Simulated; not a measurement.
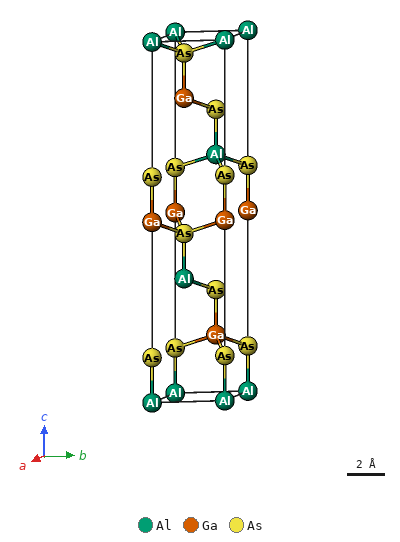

Figure 1. The starting structure (ball-and-stick view of the cell 3 times as large as that of the calculation, set on its symmetry axes, seen slightly off an axis). Near neighbours in the crystal (not all of them lie inside the picture): Al has 4 As at 2.48 Å; Ga has 4 As at 2.48 Å; As has 1 Al at 2.48 Å and 3 Ga at 2.48 Å; As has 3 Al at 2.48 Å and 1 Ga at 2.48 Å.

## Run report: AlGaAs2, geometry relaxation

AlGaAs2 (R3m, 4 atoms in the cell), computed with DFT r2SCAN, scalar-relativistic, plane waves, PAW, no spin polarisation.

The structure derives from a Materials Project entry. It belongs to a series of runs on one base structure; here: volume × 1.03, shape and atoms relaxed.

## Output
```
basis.fft_grid_basis auto: the FFT boxes are laid along the combinations [[1, -1, 0], [0, 1, 0], [0, -1, 1]] of the cell's own vectors, 4.052, 7.017 and 4.052 Å long. The dense box has 30×54×30 points. Along the cell's own vectors, as sized, it would have 54×54×54, 3.24 times as many. Of the 6 symmetry operations that the crystal satisfies within crystal.symmetry.tolerance (time reversal apart; of a slab, those that keep its plane) the dense box along the cell's own vectors carries 6, and the one as laid loses 4 of those. basis.fft_grid_basis: typed keeps the cell's own vectors: state it where this run's energies or levels are differenced outside the engine with another run's, or held beside a run that keeps those vectors. Those combinations have planes normal to reciprocal vector 3, as the cell's own vectors have. Each planar average written beside output.write_density, output.write_potential has a row for each plane of the box: 30. The volumetric files lie along those combinations, not along the cell's own vectors: a cube or XSF file states them, and fields.json those of NumPy files.
Engine: dft, x86_64-unknown-linux-gnu
Pseudopotentials: kind: paw
Pseudopotential: Al, paw, valence charge 3, recommended cutoff 500 eV (meta_gga), Al.paw
Pseudopotential: Ga, paw, valence charge 13, recommended cutoff 500 eV (meta_gga), Ga.paw
Pseudopotential: As, paw, valence charge 15, recommended cutoff 500 eV (meta_gga), As.paw
Functional definition: r2SCAN
  parameter k0 = 0.174
  parameter k1 = 0.065
  parameter a1 = 4.9479
  exchange = r2scan_x(k0 = k0, k1 = k1, a1 = a1)
  correlation = r2scan_c
Crystal: 4 atoms, lattice volume = 94.039 Å³
Basis set: ecut = 500 eV, 2437 PW (Γ), FFT grids on a1−a2, a2, −a2+a3, exchange–correlation on 120×216×120 points (64 copies of the dense FFT grid, shifted against one another)
Bands: 28, of which v1, the nominal top of the filled ones, is band 23 counted from 1 (22 counted from 0)
Symmetry: 6 space group operations
Space group: R3m (ITA 160), of the structure as read, at distance tolerance 4.5e-5 Å
k-points: 189 of 1728 (time reversal used)
Non-local potential: Al, projectors of the file, l = 0: 2, l = 1: 2, l = 2: 1
Non-local potential: Ga, projectors of the file, l = 0: 2, l = 1: 2, l = 2: 3, l = 3: 1
Non-local potential: As, projectors of the file, l = 0: 2, l = 1: 2, l = 2: 3, l = 3: 1
PAW form: soft (Blöchl's): semilocal exchange-correlation on the pseudo side does not see the compensation charge
PAW frozen core: Al, regenerated for the run's functional (the file was generated under x = pbe(κ = 0.804, μ = 0.2195149727645171), c = pbe(β = 0.06672455060314922))
PAW frozen core: Ga, regenerated for the run's functional (the file was generated under x = pbe(κ = 0.804, μ = 0.2195149727645171), c = pbe(β = 0.06672455060314922))
PAW frozen core: As, regenerated for the run's functional (the file was generated under x = pbe(κ = 0.804, μ = 0.2195149727645171), c = pbe(β = 0.06672455060314922))
PAW one-centre angular grid: Al, 302 points (default); XC on 160 Gauss nodes
PAW one-centre angular grid: Ga, 590 points (default); XC on 160 Gauss nodes
PAW one-centre angular grid: As, 590 points (default); XC on 160 Gauss nodes
Initial density: superposition of atomic densities (neutral atoms: chi_scale 0, normalization atom), corrected by the library's trained network
Initial wavefunctions: pseudopotential atomic-orbital guess
Functional: x = r2scan, c = r2scan; τ floored in thin density (d = 2e-4 eV/Å³)
SCF iter   1: F=—  HF=-14061.947838 eV  |F-HF|=—  |Δ(HF+E_count)|=         —  Δρ=6.02e-3  dr2=2.53e-2  dr2_τ=1.17e-2  ethr=1.77e-3  ⟨swp⟩=6.6  Hψ=23647  notcnv=0
preconditioner: auto → Resta (q_TF=auto, 2.422 Å⁻¹)  ε∞=3.2  [insulator: Δε(μ)=1.086 eV  Ē_g=13.196 eV  σ=0.020 eV  W_gap=1.00  n_scr=28 (ndim 8)  ℏωp=19.5 eV  f_vac=0.046  D(μ)=0.00/eV (n_scr^D=0)  ε∞_Penn≈3.2]
SCF iter   2: F=—  HF=-14061.972719 eV  |F-HF|=—  |Δ(HF+E_count)|=   2.49e-2  Δρ=2.00e-3  dr2=4.80e-3  dr2_τ=5.66e-5  ethr=5.50e-5  ⟨swp⟩=3.0  Hψ=12620  notcnv=0  defer=189
SCF iter   3: F=—  HF=-14061.971969 eV  |F-HF|=—  |Δ(HF+E_count)|=   7.49e-4  Δρ=1.49e-3  dr2=1.81e-3  dr2_τ=1.26e-5  ethr=1.04e-5  ⟨swp⟩=2.0  Hψ=8323  notcnv=0  defer=189
SCF iter   4: F=—  HF=-14061.971853 eV  |F-HF|=—  |Δ(HF+E_count)|=   1.17e-4  Δρ=2.48e-4  dr2=5.70e-5  dr2_τ=1.76e-6  ethr=3.93e-6  ⟨swp⟩=2.9  Hψ=8286  notcnv=0  defer=189
SCF iter   5: F=—  HF=-14061.971840 eV  |F-HF|=—  |Δ(HF+E_count)|=   1.27e-5  Δρ=1.21e-4  dr2=1.43e-5  dr2_τ=2.19e-7  ethr=1.24e-7  ⟨swp⟩=2.0  Hψ=9479  notcnv=0  defer=189
SCF iter   6: F=—  HF=-14061.971844 eV  |F-HF|=—  |Δ(HF+E_count)|=   4.32e-6  Δρ=3.61e-5  dr2=2.26e-6  dr2_τ=2.41e-8  ethr=3.10e-8  ⟨swp⟩=3.0  Hψ=9450  notcnv=0  defer=189
SCF iter   7: F=—  HF=-14061.971845 eV  |F-HF|=—  |Δ(HF+E_count)|=   5.71e-7  Δρ=1.03e-5  dr2=1.66e-7  dr2_τ=9.59e-10  ethr=4.90e-9  ⟨swp⟩=2.0  Hψ=6237  notcnv=0  defer=189
SCF iter   8: F=-14061.971845 eV  HF=-14061.971845 eV  |F-HF|=1.84e-9  |Δ(HF+E_count)|=   6.82e-8  Δρ=2.53e-6  dr2=9.19e-9  dr2_τ=1.34e-10  ethr=2.17e-10  ⟨swp⟩=12.9  Hψ=36168  notcnv=0
SCF 1 converged in 8 iterations: F = -14061.971845 eV  dr2 = 9.19e-9
  greatest PAW one-centre occupation: 0.999 electrons in one spin orbital (limit 2), on the As atom at site 2 (counted from 0), in its partial waves of l = 2
relax step   1: F+E_penalty+E_count = -14061.97184485 eV  Δ(F+E_penalty+E_count) = +0.000e0 eV  max|allowed force component| = 5.783e-3 eV/Å  Δτ_max = 0.0000 Å  P = -2.048 GPa  Ω = 94.039 Å³  fix = [volume]  reactions: volume -2.048 GPa  (8 SCF iters, dr2 threshold 1.00e-7 eV, accepted)
Initial density: handed on by an earlier stage of this run
Initial wavefunctions: pseudopotential atomic-orbital guess (no wavefunctions were taken with the density)
iter 1 solved again at ethr=1.71e-7 eV; its pass at ethr=3.10e-3 eV (dr2=7.86e-5 eV) is discarded
SCF iter   1: F=—  HF=-14061.971846 eV  |F-HF|=—  |Δ(HF+E_count)|=         —  Δρ=2.82e-6  dr2=8.12e-9  dr2_τ=1.41e-10  ethr=1.71e-7  ⟨swp⟩=2.6  Hψ=35361  notcnv=0
eigensolver tolerance schedule: the retry pair's looser diagonalisation over-reported the residual by 9677.44 of it (diagonalisation noise at 1.14 of the residual, at the tolerance the schedule requests for it); recorded, not acted on — ethr = c·dr2/N_el stays at c = 1.0e-1
preconditioner: auto → Resta (q_TF=auto, 2.422 Å⁻¹)  ε∞=3.2  [insulator: Δε(μ)=1.157 eV  Ē_g=13.085 eV  σ=0.020 eV  W_gap=1.00  n_scr=28 (ndim 8)  ℏωp=19.5 eV  f_vac=0.040  D(μ)=0.00/eV (n_scr^D=0)  ε∞_Penn≈3.2]
SCF iter   2: F=—  HF=-14061.971845 eV  |F-HF|=—  |Δ(HF+E_count)|=   8.09e-7  Δρ=1.65e-6  dr2=4.44e-9  dr2_τ=2.59e-11  ethr=1.77e-11  ⟨swp⟩=3.0  Hψ=11573  notcnv=0
SCF iter   3: F=—  HF=-14061.971845 eV  |F-HF|=—  |Δ(HF+E_count)|=  3.17e-10  Δρ=7.50e-7  dr2=6.85e-10  dr2_τ=9.32e-12  ethr=9.66e-12  ⟨swp⟩=2.0  Hψ=7749  notcnv=0
SCF iter   4: F=—  HF=-14061.971845 eV  |F-HF|=—  |Δ(HF+E_count)|=  8.37e-11  Δρ=2.93e-7  dr2=1.83e-10  dr2_τ=2.11e-12  ethr=1.49e-12  ⟨swp⟩=2.0  Hψ=7749  notcnv=0
SCF iter   5: F=-14061.971845 eV  HF=-14061.971845 eV  |F-HF|=3.09e-11  |Δ(HF+E_count)|=  7.28e-12  Δρ=2.20e-7  dr2=4.34e-11  dr2_τ=5.32e-13  ethr=1.00e-12  ⟨swp⟩=6.0  Hψ=22386  notcnv=0
SCF 2 converged in 5 iterations: F = -14061.971845 eV  dr2 = 4.34e-11
relax step   2: F+E_penalty+E_count = -14061.97184485 eV  Δ(F+E_penalty+E_count) = -2.341e-9 eV  max|allowed force component| = 5.776e-3 eV/Å  Δτ_max = 0.0000 Å  P = -2.048 GPa  Ω = 94.039 Å³  fix = [volume]  reactions: volume -2.048 GPa  stress off target by 8.33e-4 GPa on what of the cell is left free  SCF on the basis re-selected at this cell (its energy is not comparable with the rows above)  (5 SCF iters)
```

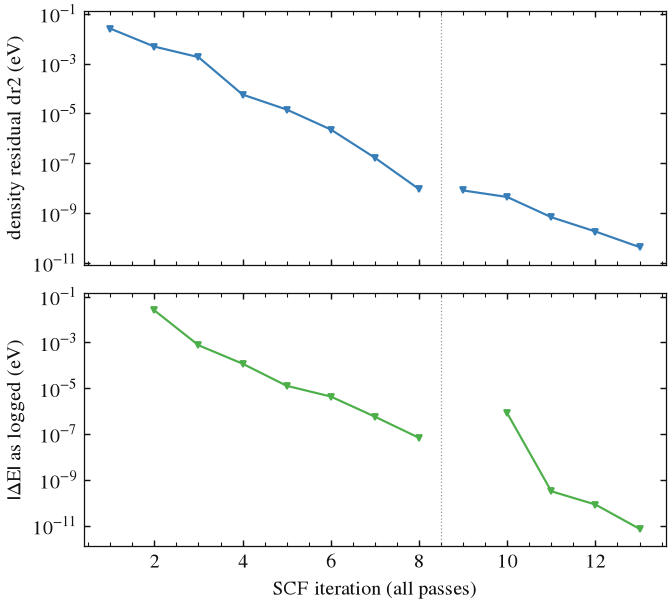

Figure 2. Convergence of the self-consistent field: density residual dr2 and size of the energy change against the SCF iteration. The dotted lines part the SCF passes of the relaxation: geometry steps, rejected trials and re-solves on a re-selected basis. The passes take 8 and 5 iterations.

```
basis re-selected at this cell: Δ(F+E_penalty+E_count) = -2.341e-9 eV, ΔP = +0.000 GPa vs the last step (what re-selecting the basis moved, of the pressure what is left beyond the Pulay correction that the steps carried, after the strain that the cell walked since its last selection, with what the two solves' SCF thresholds leave and, on support functions, any second-order correction that the steps lacked; it is no measure of the basis error at this ecutwfc). This SCF's stress stands 8.33e-4 GPa from its target on what of the cell is left free (relax.cell.stress_tol is 1.00e-1 GPa) and its largest allowed force component is 5.78e-3 eV/Å (relax.f_tol is 1.00e-2 eV/Å): within both
SCF converged after 5 iterations
Free energy (F): -14061.971845 eV
Harris-Foulkes:  -14061.971845 eV  (|F-HF|=3.09e-11)
Internal energy: -14061.971845 eV  (E = F + TS)
E sigma→0 (E₀):  -14061.971845 eV
Fermi energy:    7.175544 eV
--- Per-component energies (eV) ---
  E_band       = -633.608839
  E_kinetic    = 343.504347
  E_local      = -6466.432151  (includes V_loc(G=0)·N_el)
  E_nonlocal   = -902.980101
  E_hartree    = 3313.938938
  E_xc         = -246.822860
  E_vxc        = -258.207428  (∫ρ·V_xc dr)
  E_paw        = -6173.588849  (= ΣΔE_a)
  E_vpaw       = 9.602656  (= ΣTr[D̂ρ^β])
  E_aug_tail   = -0.000051  (compensation charges beyond the density's cutoff)
  E_vtau       = 13.025988  (kinetic-family band-sum trace: ∫τ·v_τ [+ j·A + Jᵃ·Aᵃ] dr)
  E_ewald      = -3925.963124
  E_core_change = -3.627993  (= ΣΔE_core)
  E_smearing   = -0.000000  (= −TS)
  E_closure    = -0.000000  (closes the sum)
  Σ components = -14061.971845   (vs F -14061.971845, Δ=0.00e0)
--- Forces (eV/Å), atoms counted from 1 ---
  atom   1  Al     0.00000000     0.00000000    -0.00157850
  atom   2  Ga     0.00000000     0.00000000    -0.00212913
  atom   3  As     0.00000000    -0.00000000    -0.00205942
  atom   4  As     0.00000000     0.00000000     0.00577897
  max |Σ_I F_I| component: 1.19e-5 eV/Å
--- Stress (GPa, compression-positive) ---
       -2.048132       0.000000       0.000000
        0.000000      -2.048132       0.000000
       -0.000000      -0.000000      -2.046882
  P = ⅓ Tr σ = -2.0477 GPa (-20.477 kbar)
--- Band table (eV; the first three rows and the last of 189) ---
  k-point 0: bands = ["-28.8591", "-28.8591", "-28.8363", "-28.8336", "-28.8336", "-28.7041", "-28.6915", "-28.6915", "-28.6734", "-28.6734", "-8.4161", "-8.3683", "-8.3683", "-8.3014", "-8.3014", "-5.9441", "-4.3600", "0.5143", "5.5874", "5.5874", "6.5724", "6.5971", "6.5971", "7.7538", "8.8859", "10.9232", "10.9246", "10.9246"]
  k-point 1: bands = ["-28.8591", "-28.8591", "-28.8363", "-28.8337", "-28.8336", "-28.7041", "-28.6915", "-28.6915", "-28.6734", "-28.6733", "-8.4164", "-8.3703", "-8.3666", "-8.3023", "-8.3012", "-5.8748", "-4.3168", "0.5645", "5.0481", "5.5010", "5.7790", "6.4303", "6.4645", "8.4710", "9.3693", "10.7932", "11.1738", "11.1766"]
  k-point 2: bands = ["-28.8592", "-28.8588", "-28.8362", "-28.8337", "-28.8336", "-28.7039", "-28.6916", "-28.6915", "-28.6734", "-28.6731", "-8.4186", "-8.3739", "-8.3620", "-8.3045", "-8.3006", "-5.6715", "-4.1968", "0.6932", "4.0674", "4.5743", "5.2892", "6.0404", "6.1315", "9.2349", "9.9621", "10.5852", "11.5928", "11.7808"]
  k-point 188: bands = ["-28.8591", "-28.8591", "-28.8363", "-28.8336", "-28.8336", "-28.7041", "-28.6915", "-28.6915", "-28.6734", "-28.6734", "-8.4176", "-8.3683", "-8.3683", "-8.3014", "-8.3014", "-5.4475", "-5.1572", "2.5446", "3.1861", "5.8622", "5.8622", "6.1637", "6.1637", "8.5056", "9.3217", "11.6039", "11.6039", "11.7514"]
--- Relaxed structure (1 steps of the walk, 1 accepted, 1 SCFs on fresh bases) ---
  F+E_penalty+E_count = -14061.97184485 eV   max|allowed force component| = 5.776e-3 eV/Å   (the final SCF, on the basis selected at the relaxed cell)
  cell:  # Å, volume = 94.0387 Å³
    - [2.0257673303809565, 1.1695773135109946, 6.615108534]
    - [-2.0257673303809565, 1.1695773135109946, 6.615108534]
    - [0.0, -2.33915462702199, 6.615108534]
  atoms:
    - { symbol: Al, position: [0.9997014526000002, 0.9997014526000002, 0.9997014526000001] }
    - { symbol: Ga, position: [0.5002093934, 0.5002093934, 0.5002093934] }
    - { symbol: As, position: [0.12486166950000004, 0.12486166950000004, 0.12486166950000002] }
    - { symbol: As, position: [0.6252284845, 0.6252284845, 0.6252284845000001] }
```

## Trajectory as extended XYZ (Å, eV, eV/Å), 2 frames, from step=1 to step=2
```
4
Lattice="2.0258 1.1696 6.6151 -2.0258 1.1696 6.6151 0.0000 -2.3392 6.6151" Properties=species:S:1:pos:R:3:forces:R:3 step=1 energy=-14061.97185 pressure_GPa=-2.05
Al    0.0000    0.0000   19.8394    0.0000   0.0000  -0.0016
Ga    0.0000    0.0000    9.9268    0.0000   0.0000  -0.0021
As    0.0000    0.0000    2.4779    0.0000   0.0000  -0.0021
As    0.0000    0.0000   12.4079    0.0000   0.0000   0.0058
4
Lattice="2.0258 1.1696 6.6151 -2.0258 1.1696 6.6151 0.0000 -2.3392 6.6151" Properties=species:S:1:pos:R:3:forces:R:3 step=2 energy=-14061.97185 pressure_GPa=-2.05
Al    0.0000    0.0000   19.8394    0.0000   0.0000  -0.0016
Ga    0.0000    0.0000    9.9268    0.0000   0.0000  -0.0021
As    0.0000    0.0000    2.4779    0.0000   0.0000  -0.0021
As    0.0000    0.0000   12.4079    0.0000   0.0000   0.0058
```

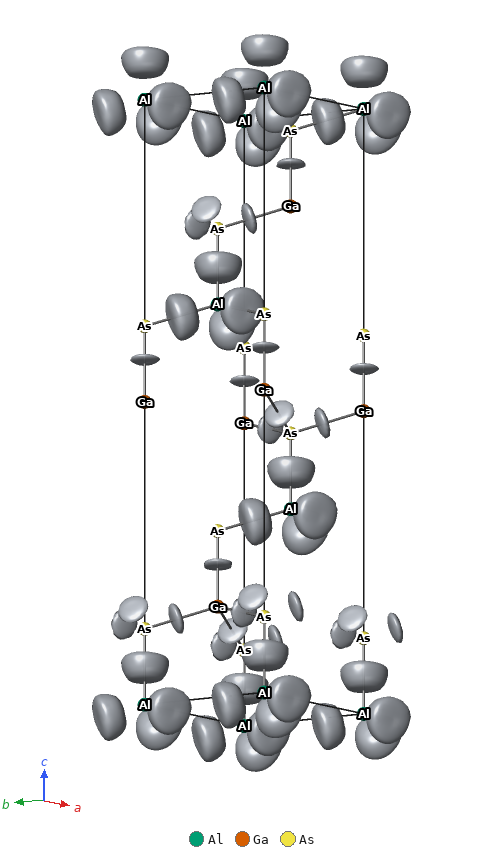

Figure 3. Isosurface of the electron localisation function at 0.75 (grey), seen at an oblique angle. Only the valence region is drawn (cores and ρ < 0.01 e/Å³ removed). Sticks mark near contacts. The outline is the cell set on symmetry axes. Profiles from the grid: Al–As (2.48 Å): the ELF peaks at about 0.95 between the atoms, which marks localised, shared-pair bonding. The fields are those of the smooth PAW valence density.

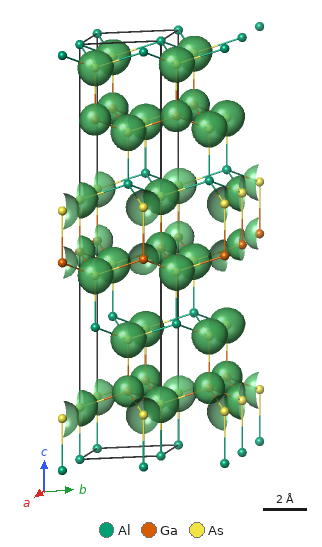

Figure 4. Isosurface of the valence charge density (pseudo) at 0.8 e/Å³ (green), seen slightly off an axis. Sticks mark near contacts. The outline is the cell set on symmetry axes. At this value the density breaks into separate islands; it holds about 70 % of the electrons treated as valence (semicore included). It is pinched off along the Al–As (2.48 Å) and Ga–As (2.48 Å) contacts. On the grid the lowest density along these lines, outside the cores, is 0.34 e/Å³ (Al–As, 2.48 Å) and 0.45 e/Å³ (Ga–As, 2.48 Å).

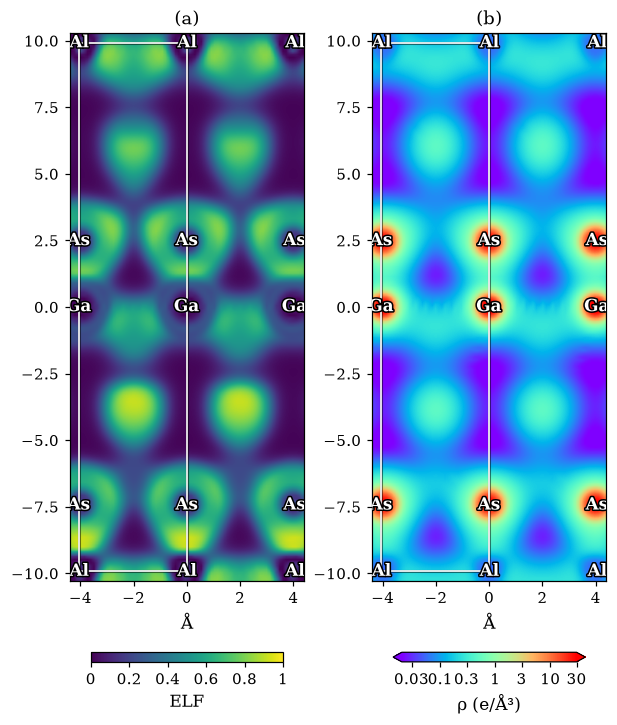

Figure 5. (a) ELF; (b) valence pseudo-density on the (100) plane of the conventional cell. The section cuts through Al, Ga and As sites. Ga–As (2.48 Å): ρ is about 0.48 e/Å³ halfway; the ELF peaks at about 0.80 between the atoms, which marks a covalent bond. Away from the nuclei the density in this plane falls to 0.01 e/Å³ at its lowest.

The run was set up as follows.

## The input
```yaml
crystal:
  lattice:
    - [2.0257673304, 1.1695773135, 6.615108534]
    - [-2.0257673304, 1.1695773135, 6.615108534]
    - [0.0, -2.339154627, 6.615108534]
  atoms:
    - { symbol: Al, position: [0.9997014526, 0.9997014526, 0.9997014526] }
    - { symbol: Ga, position: [0.5002093934, 0.5002093934, 0.5002093934] }
    - { symbol: As, position: [0.1248616695, 0.1248616695, 0.1248616695] }
    - { symbol: As, position: [0.6252284845, 0.6252284845, 0.6252284845] }
basis:
  ecutwfc: 500
kpoints:
  mp_grid: { grid: [12, 12, 12] }
hamiltonian:
  xc: r2scan
scf:
  occupations: { method: gaussian, width: 0.02 }
output:
  forces: true
  stress: true
  eigenvalues: true
  write_density: true
  write_potential: true
  elf: true
  volumetric_format: npy
relax:
  adjacent_minimum: "off"
  f_tol: 0.01
  max_steps: 30
  cell: { stress_tol: 0.1, fix: [volume] }
```

Launch command:
```bash
dft run input.yaml --threads 1 --pin off --max-ram 2560MiB --backend cpu --events-out ev --progress --plain --runs-dir out
```

## Key numbers

```json
{"quantity": "outcome", "value": "converged"}
{"quantity": "space group (tolerance 0.01 Å)", "value": "R3m (160)"}
{"quantity": "electrons treated", "value": "46"}
{"quantity": "free energy", "value": "−14061.9718 eV"}
{"quantity": "Fermi energy", "value": "7.176 eV"}
{"quantity": "gap on the k-point mesh", "value": "1.16 eV"}
{"quantity": "pressure", "value": "−2.05 GPa"}
{"quantity": "final volume", "value": "94.04 Å³"}
{"quantity": "largest force (length of the vector) at the end", "value": "0.006 eV/Å"}
{"quantity": "final cell", "value": "a = 7.017 Å, b = 7.017 Å, c = 7.017 Å, α = 33.56°, β = 33.56°, γ = 33.56°"}
{"quantity": "hardware", "value": "1 thread of Intel Xeon (Granite Rapids), 32 GiB of memory available, shared host"}
{"quantity": "wall time", "value": "1.8 min"}
{"quantity": "peak memory", "value": "0.95 GiB"}
```
